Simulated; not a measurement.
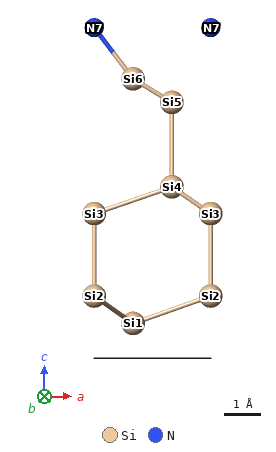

A slab of composition Si$_{6}$N (cut from the Fd-3m phase), before the constrained relaxation. A ball-and-stick model of the 1 × 2 repeat of the cell, outlined in the plane, without the vacuum, seen along the b axis.

Case: N put at a bridge Si-Si site. The slab is the (1 1 1) face of Si with N on it. 3 atoms are held fixed.

Theory: DFT PBEsol, scalar-relativistic, plane waves, PAW.

Input
```yaml
crystal:
  lattice:
    - [3.8417168278, 0.0, 0.0]
    - [-1.9208584139, 3.327024367, 0.0]
    - [0.0, 0.0, 26.0576844733]
  atoms:
    - { symbol: Si, position: [0.3333333333, 0.6666666667, 0.3261993601] }
    - { symbol: Si, position: [0.0, 0.0, 0.3562936366] }
    - { symbol: Si, position: [0.0, 0.0, 0.4465764664] }
    - { symbol: Si, position: [0.6666666667, 0.3333333333, 0.4759187077] }
    - { symbol: Si, position: [0.6666666667, 0.3333333333, 0.5684832977] }
    - { symbol: Si, position: [0.3333333333, 0.6666666667, 0.5943515468] }
    - { symbol: "N", position: [0.0, 0.5, 0.6503810839], spin: 3.0 }
basis:
  ecutwfc: 420
kpoints:
  mp_grid: { grid: [9, 9, 1] }
hamiltonian:
  xc: pbesol
scf:
  occupations: { method: gaussian, width: 0.05 }
output:
  forces: true
  eigenvalues: true
  populations: true
  write_density: true
  write_potential: true
  elf: true
  volumetric_format: npy
magnetization:
  spin_polarized: true
relax:
  adjacent_minimum: "off"
  f_tol: 0.03
  max_steps: 70
  constraints: [{ sites: [0, 1, 2] }]
efield:
  axis: 3
  dipole_correction: true
  ramp_width: 0.04
```

Command:
```bash
dft run input.yaml --threads 1 --pin off --max-ram 2560MiB --backend cpu --events-out ev --progress --plain --runs-dir out
```

> Where does the constrained relaxation end?

N7 moves most: 1.17 Å at 49° to the normal (−c side). Largest moves by element: N 1.17 Å, Si 0.71 Å. The lattice vectors keep their values. Among the contacts that change: Si5–N7 2.405 → 1.763 Å, Si5–Si6 2.318 → 2.516 Å, Si6–N7 1.833 → 1.665 Å, Si4–Si5 2.412 → 2.352 Å. New near contacts form: Si5–N7 (2.41 → 1.76 Å). Bond angles that change, for instance: Si3–Si4–Si5 109.0° → 92.2°, Si4–Si5–Si6 106.9° → 90.2°, Si4–Si5–Si6 106.9° → 116.3°. Over 8 accepted moves (9 points after the start) the energy falls by 1.963 eV per cell of the calculation. Largest force component left free by the constraints: 2.4 eV/Å at the start, 0.028 eV/Å at the end. 1 step only repeated the SCF at the same geometry.

Step by step:

| step | E − E(0), meV/atom | largest force component, eV/Å | note |
| --- | --- | --- | --- |
| 0 | 0.00 | 2.3742 |  |
| 1 | -80.70 | 4.1081 |  |
| 2 | -198.79 | 2.8318 |  |
| 3 | -245.91 | 0.8749 |  |
| 4 | -264.15 | 0.3032 |  |
| 5 | -273.67 | 0.0974 |  |
| 6 | -278.60 | 0.0959 |  |
| 7 | -280.11 | 0.0880 |  |
| 8 | -280.47 | 0.0282 |  |
| 9 | -280.47 | 0.0282 | same geometry, SCF repeated |

The end point in the same view:

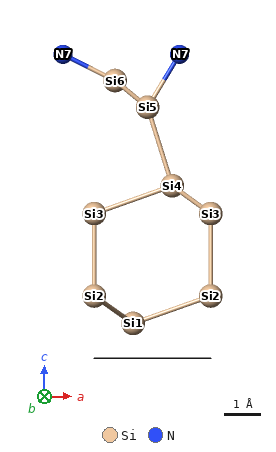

Limits of the set-up: the periodic images lie only 3.8 Å apart, so the values are limited by the cell's size.

Time and hardware: the PBEsol relaxation behind this (7 atoms in its input) took 12 min on one thread of Intel Xeon at 2.7 GHz, with a peak memory of 0.74 GiB. The host was shared with other jobs. The program was a development build.
